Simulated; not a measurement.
# LaCr2Si2C: what the fields show

Input

```
crystal:
  lattice:
    - [3.9682462649, 3.9682462649, 5.3802072039]
    - [3.9682462649, -3.9682462649, -5.3802072039]
    - [-3.9682462649, 3.9682462649, -5.3802072039]
  atoms:
    - { symbol: C, position: [0.5, 0.75, 0.25] }
    - { symbol: C, position: [0.5, 0.25, 0.75] }
    - { symbol: C, position: [0.0, 0.25, 0.25] }
    - { symbol: C, position: [0.0, 0.75, 0.75] }
    - { symbol: Cr, position: [0.75, 0.75, 0.5] }
    - { symbol: Cr, position: [0.75, 0.25, 1.0] }
    - { symbol: Cr, position: [0.25, 0.25, 0.5] }
    - { symbol: Cr, position: [0.25, 0.75, 1.0] }
    - { symbol: Cr, position: [0.75, 0.5, 0.75] }
    - { symbol: Cr, position: [0.75, 1.0, 0.25] }
    - { symbol: Cr, position: [0.25, 1.0, 0.75] }
    - { symbol: Cr, position: [0.25, 0.5, 0.25] }
    - { symbol: La, position: [0.5, 0.0, 0.5] }
    - { symbol: La, position: [0.5, 0.5, 1.0] }
    - { symbol: La, position: [0.0, 0.5, 0.5] }
    - { symbol: La, position: [0.0, 0.0, 1.0] }
    - { symbol: Si, position: [0.5, 0.3691661192, 0.3691661192] }
    - { symbol: Si, position: [0.5, 0.8691661192, 0.8691661192] }
    - { symbol: Si, position: [0.0, 0.8691661192, 0.3691661192] }
    - { symbol: Si, position: [0.0, 0.3691661192, 0.8691661192] }
    - { symbol: Si, position: [0.5, 0.6308338808, 0.6308338808] }
    - { symbol: Si, position: [0.5, 0.1308338808, 0.1308338808] }
    - { symbol: Si, position: [0.0, 0.1308338808, 0.6308338808] }
    - { symbol: Si, position: [0.0, 0.6308338808, 0.1308338808] }
basis:
  ecutwfc: 420
  xc_grid: 2
kpoints:
  mp_grid: { grid: [4, 4, 4], shift: [0.5, 0.5, 0.5] }
hamiltonian:
  xc: pbesol
scf:
  occupations: { method: gaussian, width: 0.05 }
output:
  forces: true
  stress: true
  eigenvalues: true
  write_density: true
  write_potential: true
  elf: true
  volumetric_format: npy
```

Launched as:

```sh
dft run input.yaml --threads 8 --pin off --max-ram 14336MiB --backend cpu --events-out ev --progress --plain --runs-dir out
```

Space group P4/mmm; a cell that goes back to a database of computed crystals (as listed there, or changed since), not necessarily the ambient phase; computed without spin polarisation.

Level of theory: DFT PBEsol, scalar-relativistic, plane waves, PAW.

In a PAW calculation such maps are meaningful between the atoms, not at the nuclei.

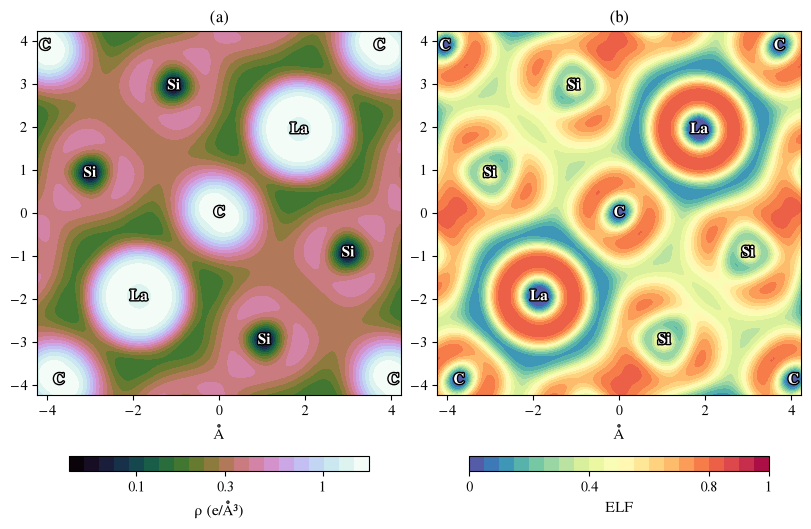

Figure 1. (a) valence electron density; (b) ELF on the (100) plane of the calculation cell.

Question: Describe what can be read from this map.

Answer:
- The plane passes through C, La and Si nuclei.
- La–C (2.69 Å): ρ at the midpoint is about 0.28 e/Å³; the ELF peaks at about 0.70 in the valence shell of C, 0.7 Å from its nucleus, and drops to about 0.15 between the two atoms: no shared electron pair shows on this line.
- La–Si (3.09 Å): ρ at the midpoint is about 0.19 e/Å³; the ELF peaks at about 0.65 in the valence shell of Si, 0.9 Å from its nucleus, and drops to about 0.15 between the two atoms.
- Between the atoms the lowest density in this plane is 0.16 e/Å³.
- The features right at La lie inside the PAW spheres, where the map follows smoothed inner orbitals and isn't to be read closely.

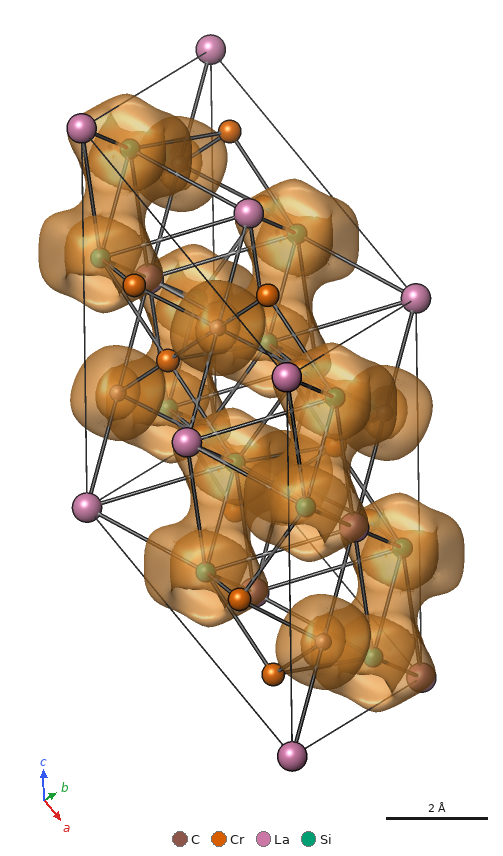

Figure 2. Isosurface of the ELF at 0.65 (orange), seen slightly off an axis. Core shells and regions of very low density are left out. Sticks mark near contacts.

Question: Describe the localisation domains.

Answer: The surface consists of four regions between bonded Si–Si atoms and four regions wrapped around C (the valence shell of each), counted in one cell of 24 atoms. Regions shared between cells count once.


Cr–C (1.98 Å): the ELF peaks at about 0.80 in the valence shell of C, 0.6 Å from its nucleus, and is about 0.30 at the midpoint. Cr–Si (2.43 Å): the ELF peaks at about 0.70 in the valence shell of Si, 0.9 Å from its nucleus, and is about 0.45 at the midpoint.

Question: Metal or insulator at this level of theory?

Answer: It is metallic or semimetallic at this level of theory: no gap opens.

The PBEsol single point behind this (24 atoms in its input) took 12 s of wall time on 8 threads of Arm Neoverse V1, with a peak memory of 2.3 GiB. The host was shared, and the program was a development build.
